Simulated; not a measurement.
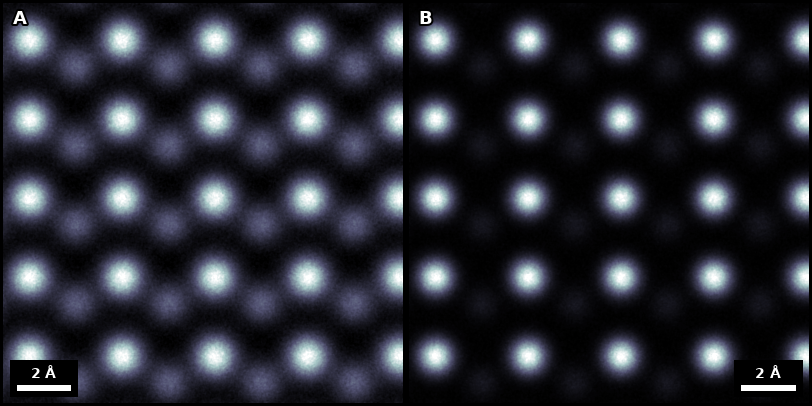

Two simulated images of the same area of HfS (P-6m2, No. 187) along [100], with a probe of 0.99 Å. One is incoherent Z contrast (Z^1.6 per atom), the other the projected potential of neutral atoms blurred by the probe (iDPC-like, thin sample). Brightness is counted from the darkest point of the image. Shot noise was added. Structure: the end point of a relaxation with the program, DFT PBE, scalar-relativistic, plane waves, PAW.

Question: Which panel is which, and how can one tell?

Answer: B is the Z-contrast image and A the potential image. The columns of 1 S per repeat reach about 9 % of the brightest peak (1 Hf) in B but about 40 % in A, mainly since the potential grows much more slowly with atomic number.

Time and hardware: a run of the PBE cell relaxation behind this (2 atoms in its input) took 92 s of wall time on one thread of AMD EPYC 7571, with a peak memory of 0.46 GiB. The host was shared, so the time is rough. The program was a development build.
